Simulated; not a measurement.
**Single-point calculation of Ti$_{16}$O$_{31}$ (part 2 of 2)**

Ti$_{16}$O$_{31}$ (defect cell, 47 atoms in the cell); DFT PBE, scalar-relativistic, plane waves, PAW, spin-polarised; cutoff 420 eV, 2×2×1 k-mesh, Gaussian smearing of 0.05 eV, collinear spins. The structure derives from a Materials Project entry.

### Output, continued
```
  k-point 0 ↑: bands = ["-50.0940", "-50.0831", "-50.0780", "-50.0664", "-50.0521", "-50.0257", "-49.9973", "-49.9651", "-49.9573", "-49.9539", "-49.9411", "-49.9173", "-49.8776", "-49.7550", "-49.6899", "-49.5629", "-26.4899", "-26.4635", "-26.4484", "-26.4350", "-26.4187", "-26.4082", "-26.4016", "-26.3994", "-26.3929", "-26.3801", "-26.3735", "-26.3648", "-26.3557", "-26.3364", "-26.3242", "-26.3203", "-26.3115", "-26.2987", "-26.2914", "-26.2863", "-26.2821", "-26.2722", "-26.2680", "-26.2610",
      "-26.2555", "-26.2430", "-26.2373", "-26.2243", "-26.2211", "-26.2110", "-26.2034", "-26.1968", "-26.1891", "-26.1848", "-26.1845", "-26.1771", "-26.1599", "-26.1570", "-26.1275", "-26.1044", "-26.0529", "-26.0241", "-25.9881", "-25.9857", "-25.9489", "-25.8794", "-25.8246", "-25.6504", "-11.3291", "-11.0701", "-10.7704", "-10.6628", "-10.5477", "-10.5337", "-10.2957", "-10.2913", "-10.2554", "-10.2413", "-10.1822", "-10.1477", "-10.1132", "-10.0793", "-10.0453", "-10.0393",
      "-10.0134", "-9.9780", "-9.9519", "-9.8855", "-9.7807", "-9.7723", "-9.7536", "-9.7357", "-9.7203", "-9.7108", "-9.6791", "-9.6753", "-9.6589", "-9.6187", "-9.5756", "1.7494", "1.7589", "1.8238", "1.8456", "1.9504", "2.0063", "2.0312", "2.0533", "2.0806", "2.1479", "2.1673", "2.2224", "2.2405", "2.2562", "2.2960", "2.3096", "2.3491", "2.4691", "2.5254", "2.5658", "2.5730", "2.6103", "2.6180", "2.6563", "2.6978",
      "2.7213", "2.7632", "2.8161", "2.8797", "2.8875", "2.9302", "2.9628", "3.0448", "3.0865", "3.1464", "3.1897", "3.1934", "3.3511", "3.4330", "3.5080", "3.5662", "3.6231", "3.6748", "3.6868", "3.7334", "3.7797", "3.8327", "3.8970", "3.9482", "3.9999", "4.0839", "4.1463", "4.1815", "4.2140", "4.2865", "4.3406", "4.3489", "4.4376", "4.5099", "4.5729", "4.6049", "4.6216", "4.6963", "4.7329", "4.7424",
      "4.7572", "4.7710", "4.7903", "4.8122", "4.8231", "4.8561", "4.9137", "4.9200", "4.9515", "4.9989", "5.0721", "5.1182", "5.1428", "5.1615", "5.1772", "5.2160", "5.2887", "5.3738", "5.4826", "5.6028", "5.6185", "5.7213", "5.7887", "5.7993", "5.8292", "5.8498", "5.9056", "5.9579", "8.6956", "8.8335", "9.0231", "9.1136", "9.1277", "9.1414", "9.2092", "9.2528", "9.2655", "9.3478", "9.3639", "9.3699",
      "9.4378", "9.5321", "9.5373", "9.5598", "9.5777", "9.7054"]
  k-point 1 ↑: bands = ["-50.0939", "-50.0833", "-50.0780", "-50.0663", "-50.0522", "-50.0257", "-49.9973", "-49.9650", "-49.9573", "-49.9538", "-49.9411", "-49.9173", "-49.8776", "-49.7550", "-49.6899", "-49.5629", "-26.4870", "-26.4594", "-26.4550", "-26.4341", "-26.4192", "-26.4127", "-26.4012", "-26.3945", "-26.3943", "-26.3799", "-26.3678", "-26.3622", "-26.3506", "-26.3427", "-26.3355", "-26.3266", "-26.3059", "-26.3001", "-26.2926", "-26.2888", "-26.2807", "-26.2716", "-26.2662", "-26.2570",
      "-26.2541", "-26.2472", "-26.2368", "-26.2223", "-26.2213", "-26.2047", "-26.1999", "-26.1956", "-26.1889", "-26.1876", "-26.1849", "-26.1788", "-26.1617", "-26.1581", "-26.1281", "-26.1040", "-26.0539", "-26.0240", "-25.9876", "-25.9859", "-25.9487", "-25.8802", "-25.8241", "-25.6506", "-11.2069", "-11.1831", "-10.7321", "-10.6824", "-10.5842", "-10.4978", "-10.3639", "-10.3054", "-10.2985", "-10.1927", "-10.1757", "-10.1465", "-10.1185", "-10.0885", "-10.0530", "-10.0429",
      "-10.0080", "-9.9612", "-9.9429", "-9.8784", "-9.8038", "-9.7747", "-9.7671", "-9.7424", "-9.7164", "-9.6877", "-9.6835", "-9.6569", "-9.6393", "-9.6174", "-9.5620", "1.7115", "1.7401", "1.8195", "1.8397", "2.0345", "2.0442", "2.0706", "2.0825", "2.1021", "2.1405", "2.1535", "2.1673", "2.2107", "2.2251", "2.2400", "2.3049", "2.3270", "2.4383", "2.4906", "2.5646", "2.6008", "2.6370", "2.6648", "2.6882", "2.7717",
      "2.7884", "2.8056", "2.8311", "2.8521", "2.8872", "2.9100", "2.9469", "3.0040", "3.0653", "3.1212", "3.2597", "3.2832", "3.3354", "3.3801", "3.4179", "3.5032", "3.5447", "3.6346", "3.7093", "3.7322", "3.7922", "3.9067", "3.9989", "4.0260", "4.0632", "4.0666", "4.1114", "4.1172", "4.1488", "4.2052", "4.2997", "4.3792", "4.4010", "4.4790", "4.4919", "4.5475", "4.5667", "4.6314", "4.7237", "4.7427",
      "4.7863", "4.8050", "4.8135", "4.8571", "4.8933", "4.9476", "5.0034", "5.0174", "5.0576", "5.1052", "5.1116", "5.1436", "5.1505", "5.1850", "5.2892", "5.3117", "5.3400", "5.4080", "5.4193", "5.4517", "5.4972", "5.5030", "5.6619", "5.6900", "5.7748", "5.8435", "5.9085", "5.9799", "8.6985", "8.8827", "8.9198", "9.1069", "9.1554", "9.1920", "9.2258", "9.2840", "9.2964", "9.3713", "9.4341", "9.4468",
      "9.4866", "9.5261", "9.5525", "9.6138", "9.6333", "9.7036"]
  k-point 2 ↑: bands = ["-50.0939", "-50.0831", "-50.0780", "-50.0665", "-50.0522", "-50.0256", "-49.9972", "-49.9650", "-49.9573", "-49.9539", "-49.9412", "-49.9174", "-49.8776", "-49.7550", "-49.6899", "-49.5629", "-26.4892", "-26.4628", "-26.4477", "-26.4350", "-26.4167", "-26.4054", "-26.3972", "-26.3876", "-26.3716", "-26.3619", "-26.3558", "-26.3534", "-26.3495", "-26.3390", "-26.3341", "-26.3262", "-26.3203", "-26.3128", "-26.3097", "-26.2975", "-26.2841", "-26.2714", "-26.2631", "-26.2527",
      "-26.2513", "-26.2458", "-26.2346", "-26.2236", "-26.2167", "-26.2150", "-26.2042", "-26.2016", "-26.1907", "-26.1901", "-26.1818", "-26.1764", "-26.1723", "-26.1608", "-26.1353", "-26.1171", "-26.0521", "-26.0277", "-25.9888", "-25.9862", "-25.9480", "-25.8794", "-25.8243", "-25.6501", "-11.0257", "-11.0060", "-10.7905", "-10.7217", "-10.5327", "-10.5199", "-10.3815", "-10.3744", "-10.1969", "-10.1890", "-10.1599", "-10.1266", "-10.1147", "-10.0839", "-10.0693", "-10.0485",
      "-9.9997", "-9.9827", "-9.9360", "-9.9089", "-9.8854", "-9.8626", "-9.8422", "-9.7373", "-9.7240", "-9.7173", "-9.7028", "-9.6739", "-9.6681", "-9.6257", "-9.5791", "1.6363", "1.7042", "1.7077", "1.7377", "1.8854", "1.9390", "1.9587", "1.9657", "2.0899", "2.1249", "2.2023", "2.2224", "2.2467", "2.2645", "2.2679", "2.2826", "2.3200", "2.4758", "2.4832", "2.5418", "2.5630", "2.6235", "2.6573", "2.6977", "2.7605",
      "2.8290", "2.9052", "2.9708", "2.9780", "3.0364", "3.0608", "3.1138", "3.1363", "3.1946", "3.2176", "3.2899", "3.3747", "3.4010", "3.4383", "3.4526", "3.4924", "3.5985", "3.6507", "3.6937", "3.7701", "3.8201", "3.8635", "3.9198", "3.9243", "3.9601", "4.0083", "4.0305", "4.1374", "4.1582", "4.1782", "4.2115", "4.2720", "4.3523", "4.3806", "4.4196", "4.5294", "4.5531", "4.5854", "4.5919", "4.6222",
      "4.6734", "4.7218", "4.7567", "4.8294", "4.8547", "4.8858", "4.9541", "5.0105", "5.0754", "5.1376", "5.1905", "5.2090", "5.3061", "5.3354", "5.4078", "5.4405", "5.4552", "5.5220", "5.6083", "5.6761", "5.6962", "5.7434", "5.7768", "5.8379", "5.8614", "5.8636", "5.9487", "5.9782", "8.6776", "9.1395", "9.1679", "9.1868", "9.2016", "9.2254", "9.2628", "9.3133", "9.3407", "9.3680", "9.3876", "9.3940",
      "9.4206", "9.4668", "9.5115", "9.5288", "9.5652", "9.6051"]
  k-point 3 ↓: bands = ["-50.0938", "-50.0832", "-50.0780", "-50.0664", "-50.0523", "-50.0257", "-49.9972", "-49.9650", "-49.9574", "-49.9538", "-49.9411", "-49.9174", "-49.8776", "-49.7550", "-49.6899", "-49.5629", "-26.4869", "-26.4589", "-26.4549", "-26.4336", "-26.4165", "-26.4121", "-26.3918", "-26.3829", "-26.3664", "-26.3582", "-26.3548", "-26.3514", "-26.3496", "-26.3411", "-26.3390", "-26.3316", "-26.3292", "-26.3169", "-26.3089", "-26.2959", "-26.2874", "-26.2645", "-26.2624", "-26.2540",
      "-26.2483", "-26.2452", "-26.2337", "-26.2252", "-26.2205", "-26.2104", "-26.2026", "-26.1962", "-26.1924", "-26.1894", "-26.1836", "-26.1783", "-26.1702", "-26.1634", "-26.1363", "-26.1164", "-26.0531", "-26.0277", "-25.9890", "-25.9857", "-25.9478", "-25.8802", "-25.8238", "-25.6504", "-10.9406", "-10.9101", "-10.8673", "-10.8457", "-10.4957", "-10.4295", "-10.4087", "-10.4008", "-10.2431", "-10.2389", "-10.2217", "-10.1638", "-10.1043", "-10.0795", "-10.0535", "-10.0347",
      "-9.9949", "-9.9776", "-9.9433", "-9.9162", "-9.8629", "-9.8473", "-9.8254", "-9.7461", "-9.7398", "-9.7173", "-9.6973", "-9.6538", "-9.6514", "-9.6147", "-9.5606", "1.6311", "1.6928", "1.7082", "1.7225", "1.9407", "1.9698", "1.9928", "2.0072", "2.0998", "2.1199", "2.1444", "2.1658", "2.1950", "2.2720", "2.2860", "2.2964", "2.3381", "2.3575", "2.4473", "2.5698", "2.6245", "2.6582", "2.6958", "2.7171", "2.7952",
      "2.8463", "2.9055", "2.9471", "3.0044", "3.0602", "3.0945", "3.1055", "3.1197", "3.1861", "3.1892", "3.2015", "3.2604", "3.3442", "3.4039", "3.4837", "3.6296", "3.6685", "3.6940", "3.7454", "3.7598", "3.8258", "3.8606", "3.8860", "3.8934", "3.9065", "3.9596", "3.9992", "4.0347", "4.0965", "4.1658", "4.2017", "4.3064", "4.3320", "4.3476", "4.4630", "4.5034", "4.5252", "4.5561", "4.6545", "4.7004",
      "4.7183", "4.7966", "4.8512", "4.8658", "4.9032", "4.9193", "4.9829", "5.0609", "5.0762", "5.1724", "5.2054", "5.2534", "5.3360", "5.3823", "5.4244", "5.4325", "5.4773", "5.5342", "5.5584", "5.5789", "5.6890", "5.7211", "5.7354", "5.7683", "5.7978", "5.8111", "5.8740", "5.8875", "8.6673", "9.0873", "9.1072", "9.1848", "9.2293", "9.2751", "9.2884", "9.3180", "9.3634", "9.3869", "9.3933", "9.4061",
      "9.4353", "9.4622", "9.5075", "9.5390", "9.5616", "9.6056"]
--- Löwdin populations: 47 sites ---
  site symbol       q [e]    m [muB]
     0     Ti     10.6540     0.0000
     1     Ti     10.6571     0.0000
     2     Ti     10.6593     0.0000
     3     Ti     10.6586     0.0000
     4     Ti     10.7453    -0.0000
     5     Ti     10.6371     0.0000
     6     Ti     10.6419     0.0000
     7     Ti     10.6341    -0.0000
     8     Ti     10.8012     0.0000
     9     Ti     10.6600     0.0000
    10     Ti     10.6695     0.0000
    11     Ti     10.6613     0.0000
    12     Ti     10.8423    -0.0001
    13     Ti     10.6455     0.0000
    14     Ti     10.6444     0.0000
    15     Ti     10.6477     0.0000
    16      O      6.6384    -0.0000
    17      O      6.6434    -0.0000
    18      O      6.6349    -0.0000
    19      O      6.6560    -0.0000
    20      O      6.6611    -0.0000
    21      O      6.6602    -0.0000
    22      O      6.6627    -0.0000
    23      O      6.5654     0.0000
    24      O      6.5362    -0.0000
    25      O      6.5610    -0.0000
    26      O      6.5436    -0.0000
    27      O      6.6464    -0.0000
    28      O      6.6482    -0.0000
    29      O      6.6454    -0.0000
    30      O      6.6446    -0.0000
    31      O      6.7015    -0.0000
    32      O      6.7126    -0.0000
    33      O      6.7024    -0.0000
    34      O      6.7100    -0.0000
    35      O      6.5492    -0.0000
    36      O      6.5445    -0.0000
    37      O      6.5426    -0.0000
    38      O      6.5614     0.0000
    39      O      6.7145    -0.0000
    40      O      6.7101    -0.0000
    41      O      6.6988    -0.0000
    42      O      6.7069    -0.0000
    43      O      6.6421    -0.0000
    44      O      6.6510    -0.0000
    45      O      6.6592     0.0000
    46      O      6.6625     0.0000
  spilling = 0.003502 (of n_electrons = 378.000000)
--- Band densities, each state counted as filled ---
  window                                       electrons  max residual (eV)  cut levels
  e_range: [-0.25, 0.25]             1.750000 + 1.750000             2.1e-6           0
  e_range: [-1.2, 0]                 1.000000 + 1.000000             1.6e-6           0
  e_range: [0, 1.2]                23.000000 + 23.000000             2.1e-6           0
```

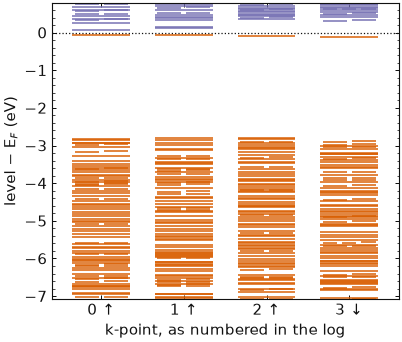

Fig. 1: Kohn–Sham levels near the Fermi level (dotted) at the few k-points that the log prints; levels within 0.02 eV of each other stand side by side. Among these points the highest filled and lowest empty levels are 0.14 eV apart, which is the gap on the mesh.

### Summary

- outcome: converged
- electrons treated: 378
- free energy: −57649.7137 eV
- Fermi energy: 8.772 eV
- gap on the k-point mesh: 0.14 eV
- net moment of the cell: 0.00 μB
- integrated absolute moment: 0.00 μB
- largest force (length of the vector): 0.034 eV/Å
- hardware: 4 threads of Arm Neoverse N1, 98 GiB of memory available, shared host
- wall time: 8.9 min (CPU time 34 min)
- peak memory: 4.4 GiB

### Notes

Warnings of the run: no lower state was ruled out. The mesh needn't hold the band edges, so the true gap of this method can differ. The k-point mesh may be coarse for a cell of this size, so the results may not be converged.
